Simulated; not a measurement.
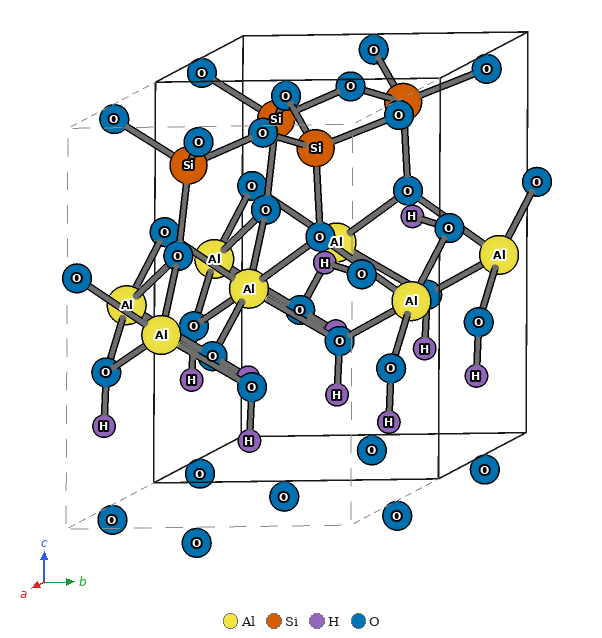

An orthographic ball-and-stick view of the structure, slightly off an axis. The picture spans 2×1×1 cells, one simulation cell being drawn with solid lines.

Input
```yaml
crystal:
  lattice:
    - [2.5572961031, -4.4441079266, 0.0005285667]
    - [2.5572961031, 4.4441079266, 0.0005285667]
    - [-0.2190480756, 0.0, 7.1146342303]
  atoms:
    - { symbol: Al, position: [0.0045239319, 0.3326980088, 0.4817824984] }
    - { symbol: Al, position: [0.3326980088, 0.0045239319, 0.4817824984] }
    - { symbol: Si, position: [0.6615505912, 0.3203494293, 0.8656110807] }
    - { symbol: Si, position: [0.3203494293, 0.6615505912, 0.8656110807] }
    - { symbol: H, position: [0.8620752818, 0.8620752818, 0.6403836097] }
    - { symbol: H, position: [0.4768247948, 0.4768247948, 0.3137711522] }
    - { symbol: H, position: [0.0244128012, 0.6500773488, 0.2162614375] }
    - { symbol: H, position: [0.6500773488, 0.0244128012, 0.2162614375] }
    - { symbol: O, position: [0.9964155264, 0.4577967699, 0.9606994759] }
    - { symbol: O, position: [0.4577967699, 0.9964155264, 0.9606994759] }
    - { symbol: O, position: [0.5459395523, 0.5459395523, 0.931483621] }
    - { symbol: O, position: [0.2885362545, 0.6700601993, 0.6407712016] }
    - { symbol: O, position: [0.6700601993, 0.2885362545, 0.6407712016] }
    - { symbol: O, position: [0.0497428511, 0.0497428511, 0.6310276791] }
    - { symbol: O, position: [0.0350521181, 0.6615005002, 0.3516717682] }
    - { symbol: O, position: [0.6615005002, 0.0350521181, 0.3516717682] }
    - { symbol: O, position: [0.2957440401, 0.2957440401, 0.3473400131] }
kpoints:
  mp_grid: { grid: [6, 6, 4] }
  band_path:
    path:
      - [[0.0, 0.0, 0.0], [-0.5, 0.5, -4.659768272183e-18], [-0.5, 0.5, -0.5], [-1.852462529019e-21, -1.151692448194e-21, -0.5], [0.0, 0.0, 0.0]]
      - [[2.141347692419e-17, 0.5, -0.5], [0.0, 0.0, 0.0], [2.242285095449e-17, 0.5, -3.241339316358e-17]]
    npoints: 10
hamiltonian:
  xc: pbe
scf:
  occupations: { method: fermi_dirac, width: 0.02 }
  n_extra_bands: 8
output:
  forces: true
  stress: true
  eigenvalues: true
```

Level of theory and settings: unnamed code, DFT, PBE, plane waves, PAW, an energy cutoff of 420 eV, a 6×6×4 mesh of k-points, Fermi-Dirac smearing of 0.02 eV, no spin polarisation.

Question: Predict the gap.

Answer: An insulator at this level, with a gap of 5.31 eV, indirect; the smallest direct gap is 5.43 eV.

Question: Which way would the volume go on relaxing?

Answer: The computed pressure is 6.3 GPa (compressed: it would expand).

Its origin is a structure listed in the Materials Project. Earlier steps of the study may have refined or changed the cell and positions. A calculation with the program used it as input.

At this level of theory the cell isn't at rest (compressed, at 6 GPa), so its distances can differ from those at equilibrium, the more so the softer the solid.

Timing: the PBE band structure behind this (17 atoms in its input) needed 3.8 s on one NVIDIA H100 GPU, with 2 threads of AMD EPYC 7R13 (Zen 3). The host was shared with other jobs. The program was a development build.
